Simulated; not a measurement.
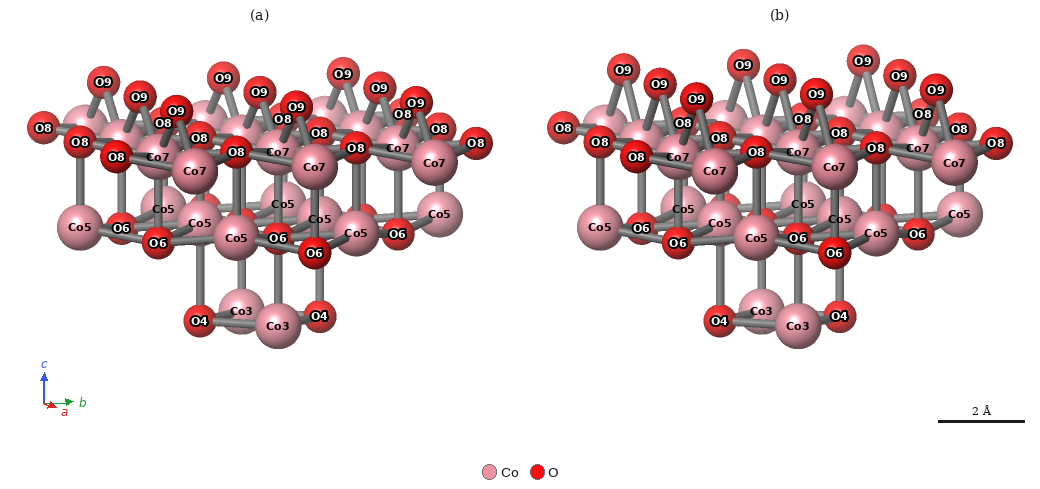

The structure of a slab of composition Co₄O₅ (cut from the Fm-3m phase) before (left) and after (right) a constrained relaxation, at one scale.

Style: ball-and-stick. Shown: the atoms within 5.8 Å of the atom that moves most (axes of the 3 × 3 repeat of the cell, outlined in the plane, without the vacuum), slightly off an axis.

Case: O over the place (0/4, 2/4) of the surface cell, its height relaxed. The slab is the (1 0 0) face of CoO with O on it. 8 atoms are held fixed.

Level of theory: DFT PBEsol, scalar-relativistic, plane waves, PAW.

The input:
```yaml
crystal:
  lattice:
    - [2.9464519461, 0.0, 0.0]
    - [0.0, 2.9464519461, 0.0]
    - [0.0, 0.0, 25.2503684546]
  atoms:
    - { symbol: Co, position: [0.5, 0.5, 0.3366287512], spin: 2.56 }
    - { symbol: O, position: [0.0, 0.0, 0.3366287512], spin: 0.32 }
    - { symbol: Co, position: [0.0, 0.0, 0.4191406621], spin: 2.74 }
    - { symbol: O, position: [0.5, 0.5, 0.4191406621], spin: 0.4 }
    - { symbol: Co, position: [0.5, 0.5, 0.5109491782], spin: 2.67 }
    - { symbol: O, position: [0.0, 0.0, 0.5013158959], spin: 0.41 }
    - { symbol: Co, position: [0.0, 0.0, 0.5819236396], spin: 2.6 }
    - { symbol: O, position: [0.5, 0.5, 0.590972261], spin: 0.36 }
    - { symbol: O, position: [0.5, 1.0, 0.6313677111], spin: 2.0 }
basis:
  ecutwfc: 420
kpoints:
  mp_grid: { grid: [10, 10, 1] }
hamiltonian:
  xc: pbesol
scf:
  occupations: { method: gaussian, width: 0.1 }
output:
  forces: true
  eigenvalues: true
  populations: true
  write_density: true
  write_potential: true
  elf: true
  volumetric_format: npy
magnetization:
  spin_polarized: true
relax:
  adjacent_minimum: "off"
  f_tol: 0.02
  max_steps: 25
  constraints: [{ sites: [0, 1, 2, 3, 4, 5, 6, 7] }, { site: 8, fix: xy }]
efield:
  axis: 3
  dipole_correction: true
  ramp_width: 0.04
```

Run as
```bash
dft run input.yaml --threads 4 --pin off --max-ram 10240MiB --backend cpu --events-out ev --progress --plain --runs-dir out
```

**Describe what moved and what it gained.**

The atom that moves furthest is O9 (0.30 Å along the normal (+c)). Co stays in place. The lattice vectors keep their values. Near-neighbour distances that change, for instance: Co7–O9 1.931 → 2.136 Å. Among the angles between lasting bonds that change: Co7–O9–Co7 99.4° → 87.2°. After 4 accepted moves (5 points after the start) the energy has fallen by 0.278 eV per cell of the calculation. The largest force component left free by the constraints goes from 1.7 to 0.0022 eV/Å. 1 step only repeated the SCF at the same geometry. The program noted that the starting moments weren't kept. The run may lie on a higher electronic state than the lowest, so the end point isn't shown to be the ground-state structure. Cost: 3.8 min on 4 threads of Arm Neoverse V2, with other jobs on the host, peak memory 1.2 GiB.

Limits of the set-up: the periodic images lie only 2.9 Å apart, so the values are limited by the cell's size.
